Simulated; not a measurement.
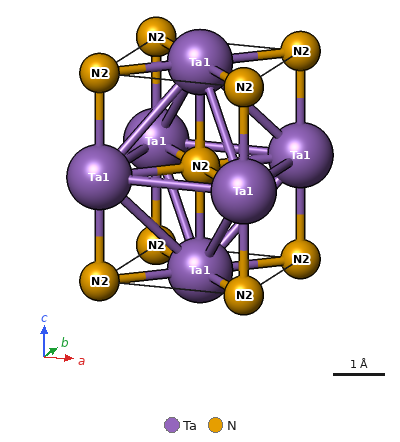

Fig. 1: The structure (ball-and-stick view of the cell 2 times as large as that of the calculation, set on its symmetry axes, seen slightly off an axis; atoms are numbered from 1 in the order of the input). An atom can appear more than once, as a periodic image.

## What a change does: single-point calculation on TaN

System: TaN (I4/mmm, 2 atoms in the cell).
Method of the first run: DFT r2SCAN, scalar-relativistic, plane waves, PAW, no spin polarisation.

The structure derives from an entry of the Crystallography Open Database. Text and figures count atoms from 1; the logs count them from 0 in places.

Input, the first run:
```yaml
crystal:
  lattice:
    - [0.0, 2.13542, 2.179]
    - [2.179, 0.0, 2.179]
    - [2.179, 2.13542, 0.0]
  atoms:
    - { symbol: Ta, position: [0.5, 0.5, 0.5] }
    - { symbol: "N", position: [0.0, 0.0, 0.0] }
basis:
  ecutwfc: 500
kpoints:
  mp_grid: { grid: [18, 18, 18] }
hamiltonian:
  xc: r2scan
scf:
  occupations: { method: gaussian, width: 0.15 }
output:
  forces: true
  stress: true
  eigenvalues: true
```

Launched with:
```bash
dft run input.yaml --threads 1 --pin off --max-ram 2560MiB --backend cpu --events-out ev --progress --plain --runs-dir out
```

Hardware: 1 thread of Intel Xeon @ 2.50GHz (Skylake/Cascade Lake), 189 GiB of memory available, shared host.

Output, shortened to warnings, some set-up lines, iterations and results (the first run):
```
Basis set: ecut = 500 eV, 531 PW (Γ), exchange–correlation on 96×96×96 points (64 copies of the dense FFT grid, shifted against one another)
Symmetry: 16 space group operations
k-points: 480 of 5832
Initial density: superposition of atomic densities (neutral atoms: chi_scale 0, normalization atom), corrected by the library's trained network
[...]
SCF iter   1: F=—  HF=-10330.914212 eV  |F-HF|=—  |Δ(HF+E_count)|=         —  Δρ=7.42e-3  dr2=3.55e-3  dr2_τ=1.55e-1  ethr=1.77e-3  ⟨swp⟩=5.5  Hψ=78257  notcnv=0  defer=83
SCF iter   2: F=—  HF=-10330.994103 eV  |F-HF|=—  |Δ(HF+E_count)|=   7.99e-2  Δρ=6.31e-3  dr2=5.17e-3  dr2_τ=3.43e-4  ethr=1.97e-5  ⟨swp⟩=2.0  Hψ=18587  notcnv=0  defer=1203
SCF iter   3: F=—  HF=-10330.994293 eV  |F-HF|=—  |Δ(HF+E_count)|=   1.90e-4  Δρ=3.76e-3  dr2=9.31e-4  dr2_τ=1.48e-4  ethr=1.97e-5  ⟨swp⟩=2.3  Hψ=8878  notcnv=0  defer=1203
SCF iter   4: F=—  HF=-10330.994974 eV  |F-HF|=—  |Δ(HF+E_count)|=   6.82e-4  Δρ=1.56e-3  dr2=5.43e-4  dr2_τ=4.21e-5  ethr=5.17e-6  ⟨swp⟩=2.5  Hψ=10489  notcnv=0  defer=1203
SCF iter   5: F=—  HF=-10330.994878 eV  |F-HF|=—  |Δ(HF+E_count)|=   9.59e-5  Δρ=8.42e-4  dr2=1.59e-4  dr2_τ=4.49e-6  ethr=3.02e-6  ⟨swp⟩=1.0  Hψ=6942  notcnv=0  defer=1203
SCF iter   6: F=—  HF=-10330.994849 eV  |F-HF|=—  |Δ(HF+E_count)|=   2.91e-5  Δρ=2.23e-4  dr2=1.14e-5  dr2_τ=2.96e-7  ethr=8.84e-7  ⟨swp⟩=1.8  Hψ=8520  notcnv=0  defer=1203
SCF iter   7: F=—  HF=-10330.994847 eV  |F-HF|=—  |Δ(HF+E_count)|=   1.82e-6  Δρ=5.44e-5  dr2=6.30e-7  dr2_τ=2.33e-8  ethr=6.32e-8  ⟨swp⟩=1.9  Hψ=8619  notcnv=0  defer=1203
SCF iter   8: F=-10330.994847 eV  HF=-10330.994847 eV  |F-HF|=1.57e-8  |Δ(HF+E_count)|=   4.18e-8  Δρ=1.22e-5  dr2=3.11e-8  dr2_τ=1.49e-9  ethr=5.56e-10  ⟨swp⟩=7.6  Hψ=39269  …
SCF 1 converged in 8 iterations: F = -10330.994847 eV  dr2 = 3.11e-8
SCF converged after 8 iterations
Free energy (F): -10330.994847 eV
Harris-Foulkes:  -10330.994847 eV  (|F-HF|=1.57e-8)
Internal energy: -10330.986351 eV  (E = F + TS)
E sigma→0 (E₀):  -10330.990599 eV
Entropy (-TS):   -0.008496 eV (-4.248 meV/atom)
Fermi energy:    22.919132 eV
--- Per-component energies (eV) ---
  E_band       = -41.579453
  E_kinetic    = 506.909857
  E_local      = -552.515409  (includes V_loc(G=0)·N_el)
  E_nonlocal   = 60.499106
  E_hartree    = 189.624701
  E_xc         = -266.939384
  E_vxc        = -310.327128  (∫ρ·V_xc dr)
  E_paw        = -8552.920289  (= ΣΔE_a)
  E_vpaw       = -141.427167  (= ΣTr[D̂ρ^β])
  E_aug_tail   = 0.000108  (compensation charges beyond the density's cutoff)
  E_vtau       = 16.030549  (kinetic-family band-sum trace: ∫τ·v_τ [+ j·A + Jᵃ·Aᵃ] dr)
  E_ewald      = -1714.859197
  E_core_change = -0.785845  (= ΣΔE_core)
  E_smearing   = -0.008496  (= −TS)
  E_closure    = 0.000000  (closes the sum)
  Σ components = -10330.994847   (vs F -10330.994847, Δ=0.00e0)
--- Forces (eV/Å), atoms counted from 1 ---
  atom   1  Ta     0.00000000     0.00000000     0.00000000
  atom   2  N     -0.00000000    -0.00000000     0.00000000
  max |Σ_I F_I| component: 2.68e-29 eV/Å
--- Stress (GPa, compression-positive) ---
       13.261624       0.000000       0.000000
        0.000000      28.883510       0.000000
        0.000000       0.000000      13.261624
  P = ⅓ Tr σ = 18.4689 GPa (184.689 kbar)
```

The input of the second run differs as follows (lines with − go, lines with + come):
```diff
-    - [0.0, 2.13542, 2.179]
+    - [0.0, 2.15721, 2.179]
-    - [2.179, 2.13542, 0.0]
+    - [2.179, 2.15721, 0.0]
```

What does this change do to the results?

With the same functional and potentials, the second run lies 15.3 meV per atom lower. The pressure goes from 18.47 to 13.92 GPa. The volume per atom goes from 10.14 to 10.24 Å³. The number of SCF iterations is the same.

Output, shortened to warnings, some set-up lines, iterations and results (the second run):
```
Basis set: ecut = 500 eV, 531 PW (Γ), exchange–correlation on 96×96×96 points (64 copies of the dense FFT grid, shifted against one another)
Symmetry: 16 space group operations
k-points: 480 of 5832
Initial density: superposition of atomic densities (neutral atoms: chi_scale 0, normalization atom), corrected by the library's trained network
[...]
SCF iter   1: F=—  HF=-10330.946713 eV  |F-HF|=—  |Δ(HF+E_count)|=         —  Δρ=7.33e-3  dr2=3.40e-3  dr2_τ=1.49e-1  ethr=1.77e-3  ⟨swp⟩=5.6  Hψ=78304  notcnv=0  defer=69
SCF iter   2: F=—  HF=-10331.024726 eV  |F-HF|=—  |Δ(HF+E_count)|=   7.80e-2  Δρ=6.26e-3  dr2=5.15e-3  dr2_τ=3.32e-4  ethr=1.89e-5  ⟨swp⟩=2.0  Hψ=18577  notcnv=0  defer=1189
SCF iter   3: F=—  HF=-10331.024940 eV  |F-HF|=—  |Δ(HF+E_count)|=   2.14e-4  Δρ=3.75e-3  dr2=9.19e-4  dr2_τ=1.62e-4  ethr=1.89e-5  ⟨swp⟩=2.2  Hψ=8907  notcnv=0  defer=1189
SCF iter   4: F=—  HF=-10331.025618 eV  |F-HF|=—  |Δ(HF+E_count)|=   6.78e-4  Δρ=1.61e-3  dr2=5.51e-4  dr2_τ=4.58e-5  ethr=5.11e-6  ⟨swp⟩=2.2  Hψ=10024  notcnv=0  defer=1189
SCF iter   5: F=—  HF=-10331.025523 eV  |F-HF|=—  |Δ(HF+E_count)|=   9.52e-5  Δρ=9.01e-4  dr2=1.86e-4  dr2_τ=5.11e-6  ethr=3.06e-6  ⟨swp⟩=1.0  Hψ=6949  notcnv=0  defer=1189
SCF iter   6: F=—  HF=-10331.025488 eV  |F-HF|=—  |Δ(HF+E_count)|=   3.42e-5  Δρ=2.85e-4  dr2=1.89e-5  dr2_τ=5.13e-7  ethr=1.04e-6  ⟨swp⟩=1.5  Hψ=7871  notcnv=0  defer=1189
SCF iter   7: F=—  HF=-10331.025488 eV  |F-HF|=—  |Δ(HF+E_count)|=   4.97e-7  Δρ=7.26e-5  dr2=1.15e-6  dr2_τ=4.00e-8  ethr=1.05e-7  ⟨swp⟩=2.0  Hψ=8601  notcnv=0  defer=1189
SCF iter   8: F=-10331.025488 eV  HF=-10331.025488 eV  |F-HF|=2.30e-8  |Δ(HF+E_count)|=   8.12e-8  Δρ=1.44e-5  dr2=4.42e-8  dr2_τ=2.03e-9  ethr=5.56e-10  ⟨swp⟩=7.7  Hψ=39488  …
SCF 1 converged in 8 iterations: F = -10331.025488 eV  dr2 = 4.42e-8
SCF converged after 8 iterations
Free energy (F): -10331.025488 eV
Harris-Foulkes:  -10331.025488 eV  (|F-HF|=2.30e-8)
Internal energy: -10331.016653 eV  (E = F + TS)
E sigma→0 (E₀):  -10331.021070 eV
Entropy (-TS):   -0.008835 eV (-4.417 meV/atom)
Fermi energy:    22.673575 eV
--- Per-component energies (eV) ---
  E_band       = -45.569449
  E_kinetic    = 506.033863
  E_local      = -559.122485  (includes V_loc(G=0)·N_el)
  E_nonlocal   = 60.307279
  E_hartree    = 191.209265
  E_xc         = -266.690294
  E_vxc        = -309.971065  (∫ρ·V_xc dr)
  E_paw        = -8552.773926  (= ΣΔE_a)
  E_vpaw       = -141.250247  (= ΣTr[D̂ρ^β])
  E_aug_tail   = 0.000107  (compensation charges beyond the density's cutoff)
  E_vtau       = 16.013044  (kinetic-family band-sum trace: ∫τ·v_τ [+ j·A + Jᵃ·Aᵃ] dr)
  E_ewald      = -1709.194617
  E_core_change = -0.785845  (= ΣΔE_core)
  E_smearing   = -0.008835  (= −TS)
  E_closure    = 0.000000  (closes the sum)
  Σ components = -10331.025488   (vs F -10331.025488, Δ=0.00e0)
--- Forces (eV/Å), atoms counted from 1 ---
  atom   1  Ta     0.00000000     0.00000000     0.00000000
  atom   2  N     -0.00000000     0.00000000    -0.00000000
  max |Σ_I F_I| component: 2.03e-29 eV/Å
--- Stress (GPa, compression-positive) ---
       11.491286       0.000000       0.000000
        0.000000      18.775800       0.000000
        0.000000       0.000000      11.491286
  P = ⅓ Tr σ = 13.9195 GPa (139.195 kbar)
```

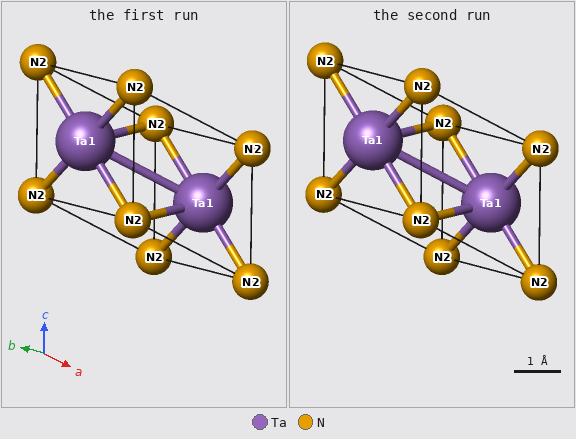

Fig. 2: The two input geometries at one scale (ball-and-stick view of the reduced cell, seen at an oblique angle). The atoms keep their places relative to the cell (all moves are under 0.005 Å). Cell: a = b = c 3.051 → 3.066 Å (+0.5 %), α 91.2° → 90.6°, β 119.3° → 119.7°, γ 119.3° → 119.7°. Volume +1.0 %. Among the contacts that change: Ta1–N2 2.135 → 2.157 Å, Ta1–Ta1 3.051 → 3.066 Å.

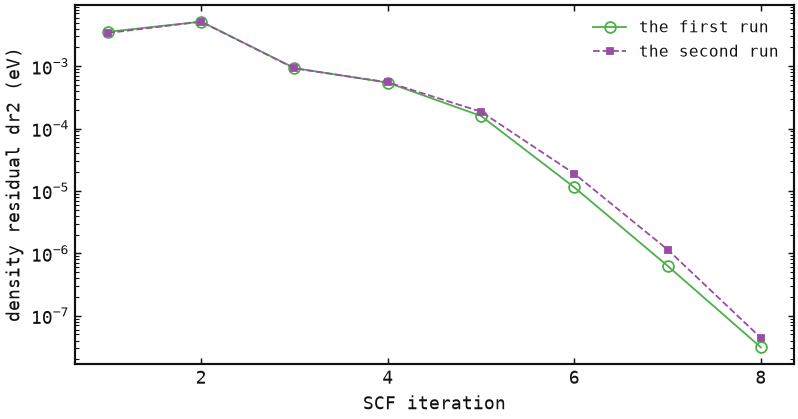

Fig. 3: Convergence of the two runs: density residual dr2 against the SCF iteration. The first run takes 8 iterations in all, and the second run takes 8.

The two runs side by side:

```csv
quantity,the first run,the second run
outcome,converged,converged
free energy per atom (eV),−5165.4974,−5165.5127
"energy per atom, smearing taken to zero (eV)",−5165.4953,−5165.5105
gap on the mesh (eV),0.00,0.00
pressure (GPa),18.47,13.92
volume per atom (Å³),10.14,10.24
largest force (eV/Å),0.000,0.000
SCF iterations,8,8
irreducible k-points,480,480
plane waves at Γ,531,531
wall time (shared host),44 s,42 s
```

For both runs: Spin–orbit coupling is left out, which matters for Ta. For the second run: The cell is under a pressure of 13.9 GPa at this level, so it is not at its volume of zero pressure.
